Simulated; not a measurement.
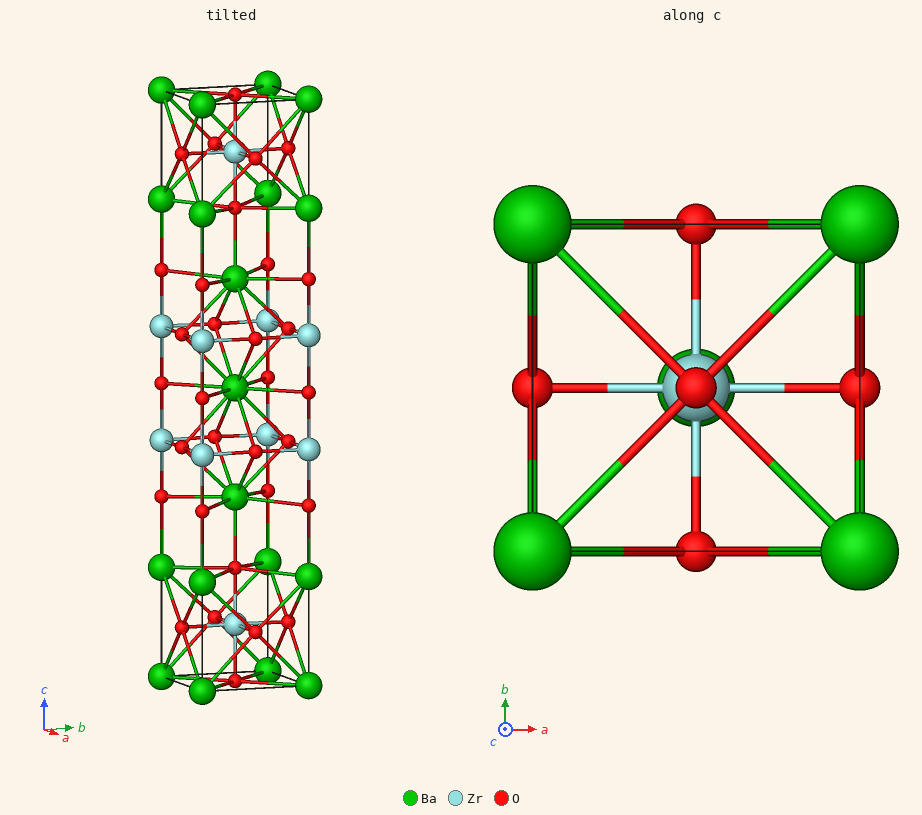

We look at a ball-and-stick model of the crystal slightly off an axis and along the c axis. The edges of the conventional unit cell are marked.

Ba$_{3}$Zr$_{2}$O$_{7}$, space group I4/mmm (No. 139), a = 4.203 Å, b = 4.203 Å, c = 21.853 Å, α = 90.00°, β = 90.00°, γ = 90.00°. Provenance: a structure listed in the Materials Project. Earlier steps of the study, as a rule a relaxation of our own, may have changed the cell and positions, so they can lie some per cent off the listed ones. It was run through an electronic-structure code as a DFT input.

This one geometry was computed with an electronic-structure code (DFT, plane waves, PAW) at five levels of theory: HSE06, PBE0, PBE with spin-orbit coupling, r2SCAN and PBE. It was relaxed beforehand with r2SCAN.

### Which level gives the highest pressure at this volume, and what does that say about its equilibrium volume?

Highest: PBE with spin-orbit coupling (2.1 GPa) and PBE (2.1 GPa), which points to the largest equilibrium volume. Lowest, with the smallest volume: HSE06 (-1.3 GPa) and PBE0 (-1.3 GPa). Levels within 0.5 GPa of each other can't be told apart.

### How does the band gap change with the level of theory?

PBE with spin-orbit coupling: a gap of 3.21 eV, indirect; PBE: a gap of 3.22 eV, indirect; r2SCAN: a gap of 3.72 eV, indirect; HSE06: a gap of 4.69 eV, indirect; PBE0: a gap of 5.44 eV, indirect.

### Collect the results in a table.

| level | cutoff (eV) | k-mesh of the run's cell | gap (eV) | pressure (GPa) |
| --- | --- | --- | --- | --- |
| HSE06 | 420 | 6×6×6 | 4.69 | -1.3 |
| PBE0 | 420 | 6×6×6 | 5.44 | -1.3 |
| PBE with spin-orbit coupling | 420 | 8×8×8 | 3.21 | 2.1 |
| r2SCAN | 500 | 8×8×8 | 3.72 | 0.0 |
| PBE | 420 | 8×8×8 | 3.22 | 2.1 |

Gaps are taken on the k-mesh, the band path or extra points of each run.

Time and hardware: 5 timed runs behind this (inputs of 12 atoms) took 16 s to 7.3 min of wall time each (median 54 s), on one NVIDIA H100 GPU, with 2 threads of AMD EPYC 7R13 (Zen 3). Of these: r2SCAN single point, 16 s; PBE band structure, 18 s; HSE06 single point, 6.2 min; PBE0 single point, 7.3 min. This isn't a like-for-like benchmark. The hosts were shared, and the program was a development build.
